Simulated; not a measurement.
**Te2Pt: energy over volume and cell shape**

Aim: map the energy of Te2Pt (P-3m1, No. 164; 3 atoms in the cell) over two coordinates, and find its wells, ridges and stiffness.

The COD entry's cell or inner coordinates are ideal or old and differ from later refinements, so a difference from it is no clean test against experiment.

Method: DFT PBEsol, scalar-relativistic, plane waves, PAW.

17 further runs of the same task are left out: 17 set aside as unsound or not needed.

**Measured values to compare with.**

“Transport properties of semimetallic transition metal dichalcogenides”, 2018, arxiv:1807.08227 reports, for a bulk crystal of Te2Pt: lattice constant a 4.0257 Å; lattice constant c 5.2235 Å.

The runs below are set against these values where they give the same quantity.

## Step 1: The system as given

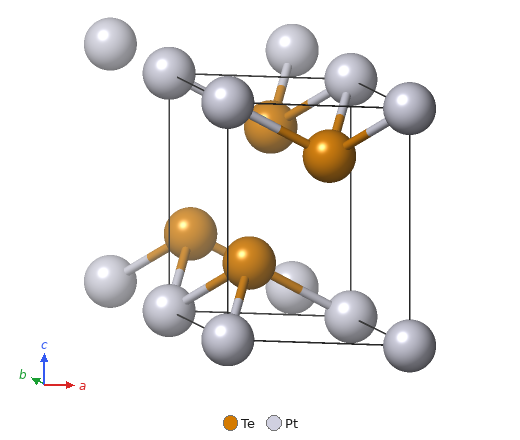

Start, viewed slightly off an axis; tellurium orange, platinum light grey. 1×2×1 cells are drawn. Atoms on the faces are drawn again on the opposite ones.

Coordinates:

```xyz
3
Lattice="4.0180 0.0000 0.0000 -2.0090 3.4797 0.0000 0.0000 0.0000 5.2120" Properties=species:S:1:pos:R:3 pbc="T T T"
Te    0.0000    2.3198    1.3030
Te    2.0090    1.1599    3.9090
Pt    0.0000    0.0000    0.0000
```

Source of the structure: the Crystallography Open Database.

## Step 2: Probe: one point at the start

input.yaml reads:

```yaml
crystal:
  lattice:
    - [4.0179999686, 0.0, 0.0]
    - [-2.0089999843, 3.4796900453, 0.0]
    - [0.0, 0.0, 5.212]
  atoms:
    - { symbol: Te, position: [0.3333333333, 0.6666666667, 0.25] }
    - { symbol: Te, position: [0.6666666667, 0.3333333333, 0.75] }
    - { symbol: Pt, position: [0.0, 0.0, 0.0] }
basis:
  ecutwfc: 420
kpoints:
  mp_grid: { grid: [6, 6, 4] }
hamiltonian:
  xc: pbesol
scf:
  occupations: { method: gaussian, width: 0.1 }
output:
  forces: true
  stress: true
  eigenvalues: true
```

The run is started by

```console
> dft run input.yaml --threads 1 --pin off --max-ram 2048MiB --backend cpu --events-out ev --progress --plain --runs-dir out
```

What it wrote, shortened:

```text
Warning: RAYON_NUM_THREADS=1 ignored (pool sized by the plan → 1); use --threads N
[...]
Pseudopotentials: kind: paw
Pseudopotential: Te, paw, valence charge 16, recommended cutoff 420 eV (normal), Te.paw
Pseudopotential: Pt, paw, valence charge 18, recommended cutoff 420 eV (normal), Pt.paw
Functional definition: PBEsol
[...]
Crystal: 3 atoms, lattice volume = 72.871 Å³
Basis set: ecut = 420 eV, 1409 PW (Γ), exchange–correlation on 54×54×72 points (8 copies of the dense FFT grid, shifted against one another)
Bands: 30, of which v1, the nominal top of the filled ones, is band 25 counted from 1 (24 counted from 0)
Symmetry: 12 space group operations
Space group: P-3m1 (ITA 164), of the structure as read, at distance tolerance 4.2e-5 Å
[...]
SCF iter   6: F=-26188.032290 eV  HF=-26188.032290 eV  |F-HF|=8.48e-9  |Δ(HF+E_count)|=   3.38e-7  Δρ=5.52e-6  dr2=1.52e-8  ethr=2.00e-10  ⟨swp⟩=7.0  Hψ=3560  notcnv=0
[...]
SCF converged after 6 iterations
Free energy (F): -26188.032290 eV
[...]
E sigma→0 (E₀):  -26188.030288 eV
Entropy (-TS):   -0.004006 eV (-1.335 meV/atom)
Fermi energy:    13.867354 eV
[...]
--- Forces (eV/Å), atoms counted from 1 ---
  atom   1  Te     0.00000000    -0.00000000     0.71449065
  atom   2  Te    -0.00000000     0.00000000    -0.71449065
  atom   3  Pt    -0.00000000    -0.00000000     0.00000000
[...]
--- Stress (GPa, compression-positive) ---
        3.473796      -0.000000      -0.000000
       -0.000000       3.473796       0.000000
       -0.000000       0.000000       2.873123
  P = ⅓ Tr σ = 3.2736 GPa (32.736 kbar)
--- Band table (eV; the first three rows and the last of 24) ---
[...]
```

Wall time 2.6 s (1 thread of AMD EPYC 7R43 (Zen 3), shared host); peak memory 0.42 GiB.

Read-out: pressure 3.3 GPa, largest force 0.71 eV/Å, gap on this mesh none (metal). With stress or forces this large, a rough relaxation on a coarse mesh goes ahead of the careful one.

(Part 1 of 4 ends here.)
